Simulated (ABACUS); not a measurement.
**Band-structure run of PbI₂ (part 1 of 3)**

The run: band-structure run of PbI₂ (P-3m1, 3 atoms in the cell). Method and program: Kohn-Sham DFT of a periodic cell, PBE, spin-orbit coupling, PseudoDojo NC FR 0.4 PBE stringent, no spin polarisation (ABACUS 3.10.1).

The structure derives from an entry of the Crystallography Open Database.

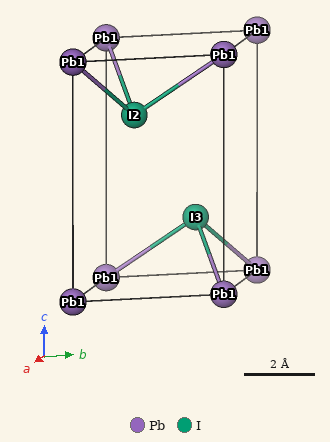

**Figure 1.** The structure as given in the input (ball-and-stick view of the cell of the calculation, seen slightly off an axis; atoms are numbered from 1 in the order of the input). Near neighbours in the crystal (not all of them lie inside the picture): Pb has 6 I at 3.21 Å; I has 3 Pb at 3.21 Å.

**The input**
```
INPUT_PARAMETERS
suffix              PbI2
calculation         scf
basis_type          lcao
pseudo_dir          ./
orbital_dir         ./
symmetry            0
dft_functional      pbe
ecutwfc             100
pseudo_rcut         10
nspin               4
nbands              80
ks_solver           genelpa
smearing_method     fd
smearing_sigma      0.00367493
scf_thr             1e-07
scf_nmax            100
mixing_type         broyden
mixing_beta         0.4
cal_force           1
cal_stress          1
noncolin            0
lspinorb            1
out_mul             1
out_chg             1
```

**File STRU**
```
ATOMIC_SPECIES
Pb 207.2000 Pb.upf
I 126.9045 I.upf

NUMERICAL_ORBITAL
Pb_confined-atom_8au_3s3p2d.orb
I_confined-atom_8au_2s2p2d.orb

LATTICE_CONSTANT
1.8897261246

LATTICE_VECTORS
4.5550000000 0.0000000000 0.0000000000
-2.2775000000 3.9447457142 0.0000000000
0.0000000000 0.0000000000 6.9770000000

ATOMIC_POSITIONS
Direct

Pb
0.0
1
0.0000000000 0.0000000000 0.0000000000 1 1 1

I
0.0
2
0.6666666667 0.3333333333 0.7350000000 1 1 1
0.3333333333 0.6666666667 0.2650000000 1 1 1
```

**File KPT**
```
K_POINTS
0
Gamma
4 4 3 0 0 0
```

Run as:
```bash
OMP_NUM_THREADS=1 mpirun -np 4 abacus > log
```

**Log**
```
ABACUS v3.10.1

               Atomic-orbital Based Ab-initio Computation at UStc

 ------------------------------------------------------------------------------------

 READING GENERAL INFORMATION
                           global_out_dir = OUT.PbI2/
                           global_in_card = INPUT
                               pseudo_dir = ./
                              orbital_dir = ./
                                    DSIZE = 4
                                    GSIZE = 1

 READING UNITCELL INFORMATION
                                    ntype = 2
                  lattice constant (Bohr) = 1.88973
              lattice constant (Angstrom) = 1

 READING ATOM TYPE 1
                               atom label = Pb
                      L=0, number of zeta = 3
                      L=1, number of zeta = 3
                      L=2, number of zeta = 2
             number of atom for this type = 1
               magnetization of element 1 = [ 0, 0, 0 ]

 READING ATOM TYPE 2
                               atom label = I
                      L=0, number of zeta = 2
                      L=1, number of zeta = 2
                      L=2, number of zeta = 2
             number of atom for this type = 2
               magnetization of element 2 = [ 0, 0, 0 ]

                        TOTAL ATOM NUMBER = 3
DIRECT COORDINATES
    atom                   x                   y                   z     mag                  vx                  vy                  vz
taud_Pb1            0.0000000000        0.0000000000        0.0000000000  0.0000        0.0000000000        0.0000000000        0.0000000000
taud_I1            0.6666666667        0.3333333333        0.7350000000  0.0000        0.0000000000        0.0000000000        0.0000000000
taud_I2            0.3333333333        0.6666666667        0.2650000000  0.0000        0.0000000000        0.0000000000        0.0000000000

                          Volume (Bohr^3) = 846.005
                             Volume (A^3) = 125.365

 Lattice vectors: (Cartesian coordinate: in unit of a_0)
               +4.555                  +0                  +0
              -2.2775            +3.94475                  +0
                   +0                  +0              +6.977
 Reciprocal vectors: (Cartesian coordinate: in unit of 2 pi/a_0)
            +0.219539           +0.126751                  -0
                   -0           +0.253502                  -0
                   +0                  -0           +0.143328
 The esolver type has been set to : ksdft_lcao

                PAO radial cut off (Bohr) = 10

 Read in pseudopotential file is Pb.upf
                     pseudopotential type = NC
          exchange-correlation functional = PBE
                 nonlocal core correction = 1
                        valence electrons = 22
                                     lmax = 2
                           number of zeta = 8
                     number of projectors = 10
                           L of projector = 0
                           L of projector = 0
                           L of projector = 1
                           L of projector = 1
                           L of projector = 1
                           L of projector = 1
                           L of projector = 2
                           L of projector = 2
                           L of projector = 2
                           L of projector = 2
                PAO radial cut off (Bohr) = 10

 Read in pseudopotential file is I.upf
                     pseudopotential type = NC
          exchange-correlation functional = PBE
                 nonlocal core correction = 1
                        valence electrons = 17
                                     lmax = 2
                           number of zeta = 5
                     number of projectors = 10
                           L of projector = 0
                           L of projector = 0
                           L of projector = 1
                           L of projector = 1
                           L of projector = 1
                           L of projector = 1
                           L of projector = 2
                           L of projector = 2
                           L of projector = 2
                           L of projector = 2
     initial pseudo atomic orbital number = 62

 SETUP THE ELECTRONS NUMBER
            electron number of element Pb = 22
      total electron number of element Pb = 22
             electron number of element I = 17
       total electron number of element I = 34
            AUTOSET number of electrons:  = 56
                           occupied bands = 56
                                   NLOCAL = 116
                                   NBANDS = 80
                                   NBANDS = 80
                                   NLOCAL = 116

%%%%%%%%%%%%%%%%%%%%%%%%%%%%%%%%%%%%%%%%%%%%%%%%%%%%%%%%%%%%%%%%%%%%%%%%%%%%%%%%%%%%%%%%%%%%%%%%%%%%%%%%%%
 Warning: the number of valence electrons in pseudopotential > 4 for Pb: [Xe] 4f14 5d10 6s2 6p2
 Warning: the number of valence electrons in pseudopotential > 7 for I: [Kr] 4d10 5s2 5p5
 Pseudopotentials with additional electrons can yield (more) accurate outcomes, but may be less efficient.
 If you're confident that your chosen pseudopotential is appropriate, you can safely ignore this warning.
%%%%%%%%%%%%%%%%%%%%%%%%%%%%%%%%%%%%%%%%%%%%%%%%%%%%%%%%%%%%%%%%%%%%%%%%%%%%%%%%%%%%%%%%%%%%%%%%%%%%%%%%%%

 SETUP THE PLANE WAVE BASIS
 energy cutoff for charge/potential (unit:Ry) = 400
            fft grid for charge/potential = [ 60, 60, 90 ]
                        fft grid division = [ 5, 5, 3 ]
        big fft grid for charge/potential = [ 12, 12, 30 ]
                                     nbxx = 1152
                                     nrxx = 86400

 SETUP PLANE WAVES FOR CHARGE/POTENTIAL
                    number of plane waves = 114323
                         number of sticks = 2053

 PARALLEL PW FOR CHARGE/POTENTIAL
     PROC   COLUMNS(POT)             PW
        1            513          28579
        2            513          28579
        3            514          28586
        4            513          28579
 --------------- sum -------------------
        4           2053         114323
                            number of |g| = 4704
                                  max |g| = 36.1696
                                  min |g| = 0.0642631

----------- Double Check Mixing Parameters Begin ------------
mixing_type: broyden
mixing_beta: 0.4
mixing_gg0: 1
mixing_gg0_min: 0.1
mixing_beta_mag: 1.6
mixing_gg0_mag: 0
mixing_ndim: 8
----------- Double Check Mixing Parameters End ------------

 SETUP K-POINTS
                                    nspin = 4
                   Input type of k points = Monkhorst-Pack(Gamma)
                                   nkstot = 48
K-POINTS DIRECT COORDINATES
 KPOINTS    DIRECT_X    DIRECT_Y    DIRECT_Z  WEIGHT
       1  0.00000000  0.00000000  0.00000000  0.0208
       2  0.25000000  0.00000000  0.00000000  0.0208
       3  0.50000000  0.00000000  0.00000000  0.0208
       4  0.75000000  0.00000000  0.00000000  0.0208
       5  0.00000000  0.25000000  0.00000000  0.0208
       6  0.25000000  0.25000000  0.00000000  0.0208
       7  0.50000000  0.25000000  0.00000000  0.0208
       8  0.75000000  0.25000000  0.00000000  0.0208
       9  0.00000000  0.50000000  0.00000000  0.0208
      10  0.25000000  0.50000000  0.00000000  0.0208
      11  0.50000000  0.50000000  0.00000000  0.0208
      12  0.75000000  0.50000000  0.00000000  0.0208
      13  0.00000000  0.75000000  0.00000000  0.0208
      14  0.25000000  0.75000000  0.00000000  0.0208
      15  0.50000000  0.75000000  0.00000000  0.0208
      16  0.75000000  0.75000000  0.00000000  0.0208
      17  0.00000000  0.00000000  0.33333333  0.0208
      18  0.25000000  0.00000000  0.33333333  0.0208
      19  0.50000000  0.00000000  0.33333333  0.0208
      20  0.75000000  0.00000000  0.33333333  0.0208
      21  0.00000000  0.25000000  0.33333333  0.0208
      22  0.25000000  0.25000000  0.33333333  0.0208
      23  0.50000000  0.25000000  0.33333333  0.0208
      24  0.75000000  0.25000000  0.33333333  0.0208
      25  0.00000000  0.50000000  0.33333333  0.0208
      26  0.25000000  0.50000000  0.33333333  0.0208
      27  0.50000000  0.50000000  0.33333333  0.0208
      28  0.75000000  0.50000000  0.33333333  0.0208
      29  0.00000000  0.75000000  0.33333333  0.0208
      30  0.25000000  0.75000000  0.33333333  0.0208
[... 18 further k points ...]

           k-point number in this process = 48
       minimum distributed K point number = 48

[... K-POINTS CARTESIAN COORDINATES: 48 rows ...]

[... K-POINTS DIRECT COORDINATES: 48 rows ...]

 SETUP PLANE WAVES FOR WAVE FUNCTIONS
     energy cutoff for wavefunc (unit:Ry) = 100
              fft grid for wave functions = [ 60, 60, 90 ]
                    number of plane waves = 19763
                         number of sticks = 637

 PARALLEL PW FOR WAVE FUNCTIONS
     PROC   COLUMNS(POT)             PW
        1            160           4944
        2            159           4939
        3            159           4939
        4            159           4941
 --------------- sum -------------------
        4            637          19763

 SET NONLOCAL PSEUDOPOTENTIAL PROJECTORS
 SET NONLOCAL PSEUDOPOTENTIAL PROJECTORS
 max number of nonlocal projetors among all species is 10

 -------------------------------------------
 SELF-CONSISTENT
 -------------------------------------------

 SETUP SEARCHING RADIUS FOR PROGRAM TO SEARCH ADJACENT ATOMS
                  longest orb rcut (Bohr) = 8
   longest nonlocal projector rcut (Bohr) = 2.02
                     search radius (Bohr) = 20
              searching radius is (Bohr)) = 20
         searching radius unit is (Bohr)) = 1.89
                         PeriodicBoundary = 1
                        Radius(unit:lat0) = 10.6
                                   glayer = [ 4, 4, 3 ]
                             glayer_minus = [ 3, 3, 2 ]

Find the coordinate range of the input atom(unit:lat0).
                                  min_tau = [ -20.5, -11.8, -14 ]
                                  max_tau = [ 22.8, 14.5, 19.1 ]
                                BoxNumber = [ 7, 7, 5 ]

 SETUP EXTENDED REAL SPACE GRID FOR GRID INTEGRATION
                          real space grid = [ 60, 60, 90 ]
                 big cell numbers in grid = [ 12, 12, 30 ]
             meshcell numbers in big cell = [ 5, 5, 3 ]
                        extended fft grid = [ 13, 13, 19 ]
                dimension of extened grid = [ 39, 39, 69 ]
                            UnitCellTotal = 75
              Atom number in sub-FFT-grid = 3
    Local orbitals number in sub-FFT-grid = 116
                                ParaV.nnr = 81420
                                 init_chg = atomic

 LCAO ALGORITHM --------------- ION=   1  ELEC=   1--------------------------------
total magnetism (Bohr mag/cell)	-9.93586e-16	-4.81151e-16	9.09474e-16
       absolute magnetism (Bohr mag/cell) = 5.62292e-15

 Density error is 0.0214843219445
----------------------------------------------------------
     Energy           Rydberg                 eV
----------------------------------------------------------
 E_KohnSham     -916.6817406419      -12472.0949252883
 E_Harris       -917.6432972707      -12485.1775743890
 E_Fermi        0.5119794134         6.9658372810
----------------------------------------------------------

 LCAO ALGORITHM --------------- ION=   1  ELEC=   2--------------------------------
total magnetism (Bohr mag/cell)	-2.8955e-17	3.81423e-16	3.74875e-16
       absolute magnetism (Bohr mag/cell) = 5.67285e-15

 Density error is 0.00996322295726
----------------------------------------------------------
     Energy           Rydberg                 eV
----------------------------------------------------------
 E_KohnSham     -916.6843461626      -12472.1303752163
 E_Harris       -916.9727819077      -12476.0547448566
 E_Fermi        0.5076606057         6.9070768878
----------------------------------------------------------

 LCAO ALGORITHM --------------- ION=   1  ELEC=   3--------------------------------
total magnetism (Bohr mag/cell)	-9.76973e-16	2.40694e-16	8.64001e-17
       absolute magnetism (Bohr mag/cell) = 6.18066e-15

 Density error is 0.00385599076786
----------------------------------------------------------
     Energy           Rydberg                 eV
----------------------------------------------------------
 E_KohnSham     -916.6853819173      -12472.1444673814
 E_Harris       -916.6699541380      -12471.9345616750
 E_Fermi        0.5078506930         6.9096631583
----------------------------------------------------------

 LCAO ALGORITHM --------------- ION=   1  ELEC=   4--------------------------------
total magnetism (Bohr mag/cell)	4.39484e-16	-9.52006e-16	1.18809e-15
       absolute magnetism (Bohr mag/cell) = 7.32054e-15

 Density error is 0.000525025050243
----------------------------------------------------------
     Energy           Rydberg                 eV
----------------------------------------------------------
 E_KohnSham     -916.6854216995      -12472.1450086455
 E_Harris       -916.7049944884      -12472.4113101015
 E_Fermi        0.5086053230         6.9199304255
----------------------------------------------------------

 LCAO ALGORITHM --------------- ION=   1  ELEC=   5--------------------------------
total magnetism (Bohr mag/cell)	-2.48135e-16	-1.27716e-16	-2.73598e-15
       absolute magnetism (Bohr mag/cell) = 6.42668e-15

 Density error is 0.000224555759186
```
